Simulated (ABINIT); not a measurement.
**Phonon calculation, with input and output: LaAg (part 2 of 2)**

LaAg (Pm-3m, 2 atoms in the cell); Kohn-Sham DFT of a periodic cell, PBEsol, spin-orbit coupling, JTH PAW PBE v2.0, no spin polarisation (ABINIT 10.8.3); cutoff 408.17 eV, 2×2×2 k-mesh, Gaussian smearing of 0.136 eV. The structure derives from an entry of the Crystallography Open Database. Some settings of this run were made unusual or wrong on purpose. The geometry was changed: volume scaled by 1.04.

Geometry of the input (Å; fractional positions):
```
3.8095  0.0000  0.0000
0.0000  3.8095  0.0000
0.0000  0.0000  3.8095
La 0.5000  0.5000  0.5000
Ag 0.0000  0.0000  0.0000
```

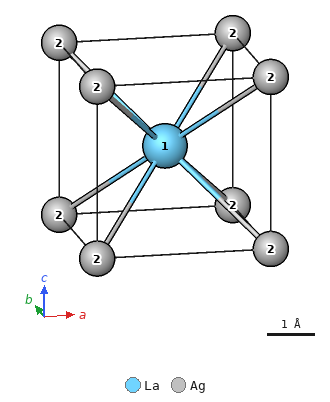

**Figure 1.** The structure as given in the input (ball-and-stick view of the cell of the calculation, seen slightly off an axis; atoms are numbered from 1 in the order of the input). An atom can appear more than once, as a periodic image.

## The program's output, continued
```
 cartesian forces (eV/Angstrom) at end:
    1     -0.00000000000000    -0.00000000000000    -0.00000000000000
    2     -0.00000000000000    -0.00000000000000    -0.00000000000000
 frms,max,avg= 0.0000000E+00 0.0000000E+00   0.000E+00  0.000E+00  0.000E+00 e/A
 length scales=  7.198872669675  7.198872669675  7.198872669675 bohr
              =  3.809479358400  3.809479358400  3.809479358400 angstroms
 Fermi (or HOMO) energy (hartree) =   0.15067   Average Vxc (hartree)=  -0.39566
 Eigenvalues (hartree) for nkpt=   4  k points:
 kpt#   1, nband= 40, wtk=  0.12500, kpt=  0.0000  0.0000  0.0000 (reduced coord)
  -1.06314   -1.06314   -0.51179   -0.51179   -0.42406   -0.42406   -0.42406   -0.42406
  -0.05076   -0.05076   -0.05076   -0.05076   -0.04474   -0.04474   -0.02565   -0.02565
  -0.02565   -0.02565   -0.01708   -0.01708    0.15651    0.15651    0.15651    0.15651
   0.20542    0.20542    0.20542    0.20542    0.20740    0.20740    0.21210    0.21210
   0.21477    0.21477    0.21477    0.21477    0.22071    0.22071    0.31537    0.31537
      occupation numbers for kpt#   1
   1.00000    1.00000    1.00000    1.00000    1.00000    1.00000    1.00000    1.00000
   1.00000    1.00000    1.00000    1.00000    1.00000    1.00000    1.00000    1.00000
   1.00000    1.00000    1.00000    1.00000    0.04939    0.04939    0.04939    0.04939
   0.00000    0.00000    0.00000    0.00000    0.00000    0.00000    0.00000    0.00000
   0.00000    0.00000    0.00000    0.00000    0.00000    0.00000    0.00000    0.00000
 prteigrs : prtvol=0 or 1, do not print more k-points.

--- !EnergyTerms
iteration_state     : {dtset: 1, }
comment             : Components of total free energy in Hartree
kinetic             :  1.98193197881755E+01
hartree             :  1.14913426698499E+01
xc                  : -2.26235913085575E+01
Ewald energy        : -6.11689173563937E+01
psp_core            :  6.13218798554540E+00
local_psp           : -3.06025772059879E+01
PAW spherical_terms :  6.64665324625548E+00
internal            : -7.03055821811129E+01
'-kT*entropy'       : -1.26910220561203E-03
total_energy        : -7.03068512833185E+01
total_energy_eV     : -1.91314688600912E+03
...

--- !EnergyTermsDC
iteration_state     : {dtset: 1, }
comment             : '"Double-counting" decomposition of free energy'
band_energy         : -4.88750822432759E+00
Ewald energy        : -6.11689173563937E+01
psp_core            :  6.13218798554540E+00
xc_dc               : -2.16876565047553E+01
PAW spherical_terms :  1.13063119188182E+01
internal            : -7.03055821811130E+01
'-kT*entropy'       : -1.26910220561203E-03
total_energy_dc     : -7.03068512833186E+01
total_energy_dc_eV  : -1.91314688600913E+03
...

--- !EnergyTermsWithPAWCore
iteration_state     : {dtset: 1, }
comment             : 'Components of total free energy, including PAW core contributions'
Total energy        : -1.38038961217905E+04
Total energy DC     : -1.38038961217905E+04
Total energy (eV)   : -3.75623149069440E+05
Total energy DC (eV): -3.75623149069440E+05
...

 Cartesian components of stress tensor (hartree/bohr^3)
  sigma(1 1)=  2.16315076E-04  sigma(3 2)=  0.00000000E+00
  sigma(2 2)=  2.16315076E-04  sigma(3 1)=  0.00000000E+00
  sigma(3 3)=  2.16315076E-04  sigma(2 1)=  0.00000000E+00

-Cartesian components of stress tensor (GPa)         [Pressure= -6.3642E+00 GPa]
- sigma(1 1)=  6.36420925E+00  sigma(3 2)=  0.00000000E+00
- sigma(2 2)=  6.36420925E+00  sigma(3 1)=  0.00000000E+00
- sigma(3 3)=  6.36420925E+00  sigma(2 1)=  0.00000000E+00

================================================================================
== DATASET  2 ==================================================================

--- !DatasetInfo
iteration_state: {dtset: 2, }
dimensions: {natom: 2, nkpt: 8, mband: 40, nsppol: 1, nspinor: 2, nspden: 1, mpw: 1064, }
cutoff_energies: {ecut:  15.0, pawecutdg:  30.0, }
electrons: {nelect:   2.20000000E+01, charge:   0.00000000E+00, occopt:   7.00000000E+00, tsmear:   4.99791000E-03, }
meta: {optdriver: 1, rfphon: 1, }
...

 mkfilename : getwfk/=0, take file _WFK from output of DATASET   1.

 Real(R)+Recip(G) space primitive vectors, cartesian coordinates (Bohr,Bohr^-1):
 R(1)=  7.1988727  0.0000000  0.0000000  G(1)=  0.1389106  0.0000000  0.0000000
 R(2)=  0.0000000  7.1988727  0.0000000  G(2)=  0.0000000  0.1389106  0.0000000
 R(3)=  0.0000000  0.0000000  7.1988727  G(3)=  0.0000000  0.0000000  0.1389106
 Unit cell volume ucvol=  3.7307271E+02 bohr^3
 Angles (23,13,12)=  9.00000000E+01  9.00000000E+01  9.00000000E+01 degrees
 setup1 : take into account q-point for computing boxcut.

 Coarse grid specifications (used for wave-functions):

 getcut: wavevector=  0.0000  0.0000  0.0000  ngfft=  27  27  27
         ecut(hartree)=     15.000   => boxcut(ratio)=   2.07156

 Fine grid specifications (used for densities):

 getcut: wavevector=  0.0000  0.0000  0.0000  ngfft=  36  36  36
         ecut(hartree)=     30.000   => boxcut(ratio)=   2.02821
--------------------------------------------------------------------------------

 ==>  initialize data related to q vector <==

 The list of irreducible perturbations for this q vector is:
    1)    idir= 1    ipert=   1
    2)    idir= 1    ipert=   2

================================================================================

 The perturbation idir=   2  ipert=   1 is
 symmetric of a previously calculated perturbation.
 So, its SCF calculation is not needed.

 The perturbation idir=   3  ipert=   1 is
 symmetric of a previously calculated perturbation.
 So, its SCF calculation is not needed.

 The perturbation idir=   2  ipert=   2 is
 symmetric of a previously calculated perturbation.
 So, its SCF calculation is not needed.

 The perturbation idir=   3  ipert=   2 is
 symmetric of a previously calculated perturbation.
 So, its SCF calculation is not needed.

--------------------------------------------------------------------------------
 Perturbation wavevector (in red.coord.)   0.000000  0.000000  0.000000
 Perturbation : displacement of atom   1   along direction   1
 Found     4 symmetries that leave the perturbation invariant.
 symkpt : the number of k-points, thanks to the symmetries,
 is reduced to     6 .

--------------------------------------------------------------------------------

--------------------------------------------------------------------------------

 dfpt_looppert : total number of electrons, from k and k+q
  fully or partially occupied states are    2.200000E+01 and    2.200000E+01.
 Initialisation of the first-order wave-functions :
  ireadwf=   0

--- !BeginCycle
iteration_state: {dtset: 2, }
solver: {iscf: 7, nstep: 75, nline: 4, wfoptalg: 10, }
tolerances: {tolvrs: 1.00E-08, }
...

     iter   2DEtotal(Ha)        deltaE(Ha) residm    vres2
-ETOT  1   400.20895345169     -1.897E+02 3.705E+01 1.010E+06
 ETOT  2   16.089424751742     -3.841E+02 8.197E+00 4.233E+04
 ETOT  3   2.2195956986552     -1.387E+01 1.006E+00 1.171E+03
 ETOT  4   1.8358525891798     -3.837E-01 1.951E-02 2.116E+01
 ETOT  5   1.8284123294586     -7.440E-03 3.198E-03 2.728E+00
 ETOT  6   1.8272483508804     -1.164E-03 1.212E-04 1.139E-01
 ETOT  7   1.8272065417810     -4.181E-05 5.464E-05 1.498E-03
 ETOT  8   1.8272064241256     -1.177E-07 1.912E-06 8.982E-04
 ETOT  9   1.8272060744068     -3.497E-07 7.033E-07 4.630E-05
 ETOT 10   1.8272060490647     -2.534E-08 3.667E-08 3.632E-06
 ETOT 11   1.8272060470686     -1.996E-09 1.315E-08 3.259E-08
 ETOT 12   1.8272060470659     -2.615E-12 1.294E-09 1.754E-09

 At SCF step   12       vres2   =  1.75E-09 < tolvrs=  1.00E-08 =>converged.
================================================================================

 ----iterations are completed or convergence reached----

 Mean square residual over all n,k,spin=   32.139E-12; max=  12.943E-10

 2DEtotal=    0.1827206047E+01 Ha. Also 2DEtotal=    0.497208094977E+02 eV
    (2DErelax=   -5.8812962176E+02 Ha. 2DEnonrelax=    5.8995682781E+02 Ha)
    (  non-var. 2DEtotal :    1.8272088844E+00 Ha)

--------------------------------------------------------------------------------
 Perturbation wavevector (in red.coord.)   0.000000  0.000000  0.000000
 Perturbation : displacement of atom   2   along direction   1
 Found     4 symmetries that leave the perturbation invariant.
 symkpt : the number of k-points, thanks to the symmetries,
 is reduced to     6 .

--------------------------------------------------------------------------------

--------------------------------------------------------------------------------

 dfpt_looppert : total number of electrons, from k and k+q
  fully or partially occupied states are    2.200000E+01 and    2.200000E+01.
 Initialisation of the first-order wave-functions :
  ireadwf=   0

--- !BeginCycle
iteration_state: {dtset: 2, }
solver: {iscf: 7, nstep: 75, nline: 4, wfoptalg: 10, }
tolerances: {tolvrs: 1.00E-08, }
...

     iter   2DEtotal(Ha)        deltaE(Ha) residm    vres2
-ETOT  1   887.09099154984     -5.441E+02 7.177E+00 2.263E+06
 ETOT  2   56.805407043827     -8.303E+02 6.823E-01 1.342E+05
 ETOT  3   1.9135328195858     -5.489E+01 1.850E-01 5.024E+02
 ETOT  4   1.7307063920246     -1.828E-01 4.629E-03 6.177E+01
 ETOT  5   1.7115585437749     -1.915E-02 8.983E-04 1.351E+00
 ETOT  6   1.7110830729915     -4.755E-04 1.316E-05 6.941E-02
 ETOT  7   1.7110616415701     -2.143E-05 4.254E-06 1.551E-03
 ETOT  8   1.7110611429069     -4.987E-07 3.865E-07 1.334E-04
 ETOT  9   1.7110610985390     -4.437E-08 8.771E-08 1.771E-05
 ETOT 10   1.7110610923303     -6.209E-09 9.850E-09 2.119E-06
 ETOT 11   1.7110610915727     -7.576E-10 2.293E-09 6.242E-08
 ETOT 12   1.7110610915368     -3.593E-11 2.935E-10 4.410E-09

 At SCF step   12       vres2   =  4.41E-09 < tolvrs=  1.00E-08 =>converged.
================================================================================

 ----iterations are completed or convergence reached----

 Mean square residual over all n,k,spin=   41.796E-13; max=  29.348E-11

 2DEtotal=    0.1711061092E+01 Ha. Also 2DEtotal=    0.465603442523E+02 eV
    (2DErelax=   -1.4294326948E+03 Ha. 2DEnonrelax=    1.4311437559E+03 Ha)
    (  non-var. 2DEtotal :    1.7110571415E+00 Ha)

================================================================================

 ---- first-order wavefunction calculations are completed ----

 ==> Compute Derivative Database <==

  Dynamical matrix, in cartesian coordinates,
   if specified in the inputs, asr has been imposed
     j1       j2             matrix element
  dir pert dir pert     real part    imaginary part

   1    1   1    1         0.0330773461         0.0000000000
   1    1   1    2        -0.0330773461         0.0000000000

   2    1   2    1         0.0330773461         0.0000000000
   2    1   2    2        -0.0330773461         0.0000000000

   3    1   3    1         0.0330773461         0.0000000000
   3    1   3    2        -0.0330773461         0.0000000000

   1    2   1    1        -0.0330772638         0.0000000000
   1    2   1    2         0.0330772638         0.0000000000

   2    2   2    1        -0.0330772638         0.0000000000
   2    2   2    2         0.0330772638         0.0000000000

   3    2   3    1        -0.0330772638         0.0000000000
   3    2   3    2         0.0330772638         0.0000000000

  Phonon wavevector (reduced coordinates) :  0.00000  0.00000  0.00000
 Phonon energies in Hartree :
   0.000000E+00  0.000000E+00  0.000000E+00  5.466734E-04  5.466734E-04
   5.466734E-04
 Phonon frequencies in cm-1    :
   0.000000E+00  0.000000E+00  0.000000E+00  1.199810E+02  1.199810E+02
   1.199810E+02

== END DATASET(S) ==============================================================
================================================================================

 -outvars: echo values of variables after computation  --------
            acell      7.1988726697E+00  7.1988726697E+00  7.1988726697E+00 Bohr
           etotal1    -7.0306851283E+01
           etotal2     1.7110610915E+00
            fcart1    -0.0000000000E+00 -0.0000000000E+00 -0.0000000000E+00
                      -0.0000000000E+00 -0.0000000000E+00 -0.0000000000E+00
            fcart2     0.0000000000E+00  0.0000000000E+00  0.0000000000E+00
                       0.0000000000E+00  0.0000000000E+00  0.0000000000E+00
           strten1     2.1631507557E-04  2.1631507557E-04  2.1631507557E-04
                       0.0000000000E+00  0.0000000000E+00  0.0000000000E+00
           strten2     0.0000000000E+00  0.0000000000E+00  0.0000000000E+00
                       0.0000000000E+00  0.0000000000E+00  0.0000000000E+00
           xangst      1.9047396792E+00  1.9047396792E+00  1.9047396792E+00
                       0.0000000000E+00  0.0000000000E+00  0.0000000000E+00
             xred      5.0000000000E-01  5.0000000000E-01  5.0000000000E-01
                       0.0000000000E+00  0.0000000000E+00  0.0000000000E+00
 Calculation completed.
```

## File anaddb.abo
```
.Version 10.8.3 of ANADDB
================================================================================

 -outvars_anaddb: echo values of input variables ----------------------

 Miscellaneous information :
       eivec         1
         asr         1
      chneut         0
 First list of wavevector (reduced coord.) :
       nph1l         1
       qph1l
                     0.00000000E+00  0.00000000E+00  0.00000000E+00    1.000E+00

================================================================================

 read the DDB information and perform some checks

  ==== Info on the Cryst% object ====
 Real(R)+Recip(G) space primitive vectors, cartesian coordinates (Bohr,Bohr^-1):
 R(1)=  7.1988727  0.0000000  0.0000000  G(1)=  0.1389106  0.0000000  0.0000000
 R(2)=  0.0000000  7.1988727  0.0000000  G(2)=  0.0000000  0.1389106  0.0000000
 R(3)=  0.0000000  0.0000000  7.1988727  G(3)=  0.0000000  0.0000000  0.1389106
 Unit cell volume ucvol=  3.7307271E+02 bohr^3
 Angles (23,13,12)=  9.00000000E+01  9.00000000E+01  9.00000000E+01 degrees
 Time-reversal symmetry is present
 Reduced atomic positions [iatom, xred, symbol]:
    1)    0.5000000  0.5000000  0.5000000  La
    2)    0.0000000  0.0000000  0.0000000  Ag

 DDB file with 3 blocks has been read.

================================================================================

 Treat the first list of vectors

  Phonon wavevector (reduced coordinates) :  0.00000  0.00000  0.00000
 Phonon energies in Hartree :
   0.000000E+00  0.000000E+00  0.000000E+00  5.466734E-04  5.466734E-04
   5.466734E-04
 Phonon frequencies in cm-1    :
   0.000000E+00  0.000000E+00  0.000000E+00  1.199810E+02  1.199810E+02
   1.199810E+02

 Eigendisplacements
 (will be given, for each mode : in cartesian coordinates
   for each atom the real part of the displacement vector,
   then the imaginary part of the displacement vector - absolute values smaller than 1.0d-7 are set to zero)
  Mode number    1   Energy    0.000000E+00
 Attention : low frequency mode.
   (Could be unstable or acoustic mode)
   1  0.00000000E+00  0.00000000E+00  1.49097471E-03
      0.00000000E+00  0.00000000E+00  0.00000000E+00
   2  0.00000000E+00  0.00000000E+00  1.49097656E-03
      0.00000000E+00  0.00000000E+00  0.00000000E+00
  Mode number    2   Energy    0.000000E+00
 Attention : low frequency mode.
   (Could be unstable or acoustic mode)
   1  0.00000000E+00  1.49097471E-03  0.00000000E+00
      0.00000000E+00  0.00000000E+00  0.00000000E+00
   2  0.00000000E+00  1.49097656E-03  0.00000000E+00
      0.00000000E+00  0.00000000E+00  0.00000000E+00
  Mode number    3   Energy    0.000000E+00
 Attention : low frequency mode.
   (Could be unstable or acoustic mode)
   1  1.49097471E-03  0.00000000E+00  0.00000000E+00
      0.00000000E+00  0.00000000E+00  0.00000000E+00
   2  1.49097656E-03  0.00000000E+00  0.00000000E+00
      0.00000000E+00  0.00000000E+00  0.00000000E+00
  Mode number    4   Energy    5.466734E-04
   1  0.00000000E+00  0.00000000E+00  1.31388638E-03
      0.00000000E+00  0.00000000E+00  0.00000000E+00
   2  0.00000000E+00  0.00000000E+00 -1.69193347E-03
      0.00000000E+00  0.00000000E+00  0.00000000E+00
  Mode number    5   Energy    5.466734E-04
   1  0.00000000E+00  1.31388638E-03  0.00000000E+00
      0.00000000E+00  0.00000000E+00  0.00000000E+00
   2  0.00000000E+00 -1.69193347E-03  0.00000000E+00
      0.00000000E+00  0.00000000E+00  0.00000000E+00
  Mode number    6   Energy    5.466734E-04
   1  1.31388638E-03  0.00000000E+00  0.00000000E+00
      0.00000000E+00  0.00000000E+00  0.00000000E+00
   2 -1.69193347E-03  0.00000000E+00  0.00000000E+00
      0.00000000E+00  0.00000000E+00  0.00000000E+00

 Analysis of degeneracies and characters (maximum tolerance=1.00E-06 a.u.)
 For each vibration mode, or group of modes if degenerate,
 the characters are given for each symmetry operation (see the list in the log file).
 Symmetry characters of vibration mode #   1
       degenerate with vibration modes #   2 to    3
  3.0 -1.0 -1.0 -1.0 -1.0  1.0 -1.0  1.0 -0.0 -0.0  0.0  0.0 -1.0  1.0  1.0 -1.0
 -0.0  0.0  0.0 -0.0 -1.0 -1.0  1.0  1.0
 Symmetry characters of vibration mode #   4
       degenerate with vibration modes #   5 to    6
  3.0 -1.0 -1.0 -1.0 -1.0  1.0 -1.0  1.0 -0.0 -0.0  0.0  0.0 -1.0  1.0  1.0 -1.0
 -0.0  0.0  0.0 -0.0 -1.0 -1.0  1.0  1.0

================================================================================

 anaddb : the run completed successfully.
```

## What the run reported

```json
{"quantity": "outcome", "value": "converged"}
{"quantity": "space group (tolerance 0.01 Å)", "value": "Pm-3m (221)"}
{"quantity": "electrons treated", "value": "22"}
{"quantity": "free energy", "value": "−1913.1469 eV"}
{"quantity": "Fermi energy", "value": "4.100 eV"}
{"quantity": "gap on the k-point mesh", "value": "none (metallic)"}
{"quantity": "pressure", "value": "−6.36 GPa"}
{"quantity": "largest force (length of the vector)", "value": "under 0.001 eV/Å"}
{"quantity": "hardware", "value": "1 thread of Arm Neoverse V2, 24 GiB of memory available, shared host"}
{"quantity": "wall time", "value": "92 s"}
{"quantity": "peak memory", "value": "0.19 GiB"}
```

## What went wrong

Some settings of this run were drawn to be unusual or wrong (ngkpt set to [2, 2, 2] (from [8, 8, 8])). It converged; results that depend on the unusual settings are not reference values.
